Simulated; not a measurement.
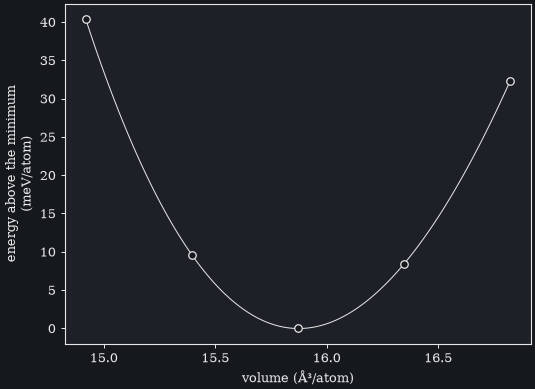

Energy above the minimum against volume for ZrSiRu, space group P-62m (No. 189).

A third-order Birch–Murnaghan fit gives V0 = 15.87 Å³/atom, B0 = 202 GPa and B′ = 4.2. The energy above the minimum is 40.4 meV/atom at volume 14.919 Å³/atom and 32.3 meV/atom at 16.823 Å³/atom; the lowest computed point is at volume 15.871 Å³/atom (0.0 meV/atom). The solid is metallic at every point.

Computed with an electronic-structure code: third-order Birch-Murnaghan fit to density functional energies at scaled volumes of the given relaxed cell, shape and atoms relaxed at each volume (as far as symmetry leaves them free); energies count from the fitted minimum; plane waves with PAW datasets, Γ-centred k mesh. Level: r2SCAN, no spin polarisation.

- wave cutoff: 500 eV
- k mesh: 6×6×10
- occupations: Gaussian
- smearing width: 0.1 eV

Structure:
```
Zr Si Ru
1.0
     6.67543    0.00000    0.00000
    -3.33771    5.78109    0.00000
     0.00000    0.00000    3.70132
Zr Si Ru
3 3 3
Direct
  0.58544 0.00000 0.50000
  0.41456 0.41456 0.50000
  0.00000 0.58544 0.50000
  0.00000 0.00000 0.50000
  0.33333 0.66667 0.00000
  0.66667 0.33333 0.00000
  0.24423 0.00000 0.00000
  0.75577 0.75577 0.00000
  0.00000 0.24423 0.00000
```

Input of one of the runs behind the figure:
```
crystal:
  lattice:
    - [6.6826647575, 0.0, 0.0]
    - [-3.3413323787, 5.787357445, 0.0]
    - [0.0, 0.0, 3.6889748913]
  atoms:
    - { symbol: Zr, position: [0.5854694036, 0.0, 0.5] }
    - { symbol: Zr, position: [0.4145305964, 0.4145305964, 0.5] }
    - { symbol: Zr, position: [0.0, 0.5854694036, 0.5] }
    - { symbol: Si, position: [0.0, 0.0, 0.5] }
    - { symbol: Si, position: [0.3333333333, 0.6666666667, 0.0] }
    - { symbol: Si, position: [0.6666666667, 0.3333333333, 0.0] }
    - { symbol: Ru, position: [0.2433966787, 0.0, 0.0] }
    - { symbol: Ru, position: [0.7566033213, 0.7566033213, 0.0] }
    - { symbol: Ru, position: [0.0, 0.2433966787, 0.0] }
basis:
  ecutwfc: 500
kpoints:
  mp_grid: { grid: [6, 6, 10] }
hamiltonian:
  xc: r2scan
scf:
  occupations: { method: gaussian, width: 0.1 }
output:
  forces: true
  stress: true
  eigenvalues: true
relax:
  adjacent_minimum: "off"
  f_tol: 0.005
  max_steps: 80
  cell: { stress_tol: 0.05 }
```

Run as:
```bash
dft run input.yaml --threads 2 --pin off --max-ram 5120MiB --backend cpu --events-out ev --progress --plain --runs-dir out
```

Wall-clock times with 9 atoms in the input, where recorded: r2SCAN fixed-volume relaxation (4 runs), 88 s to 1.7 min each; r2SCAN cell relaxation, 1.7 min. They ran on 2 threads of Intel Xeon Platinum 8488C (Sapphire Rapids). The times give a sense of scale, and aren't a controlled comparison. The hosts were shared, and the program was a development build.
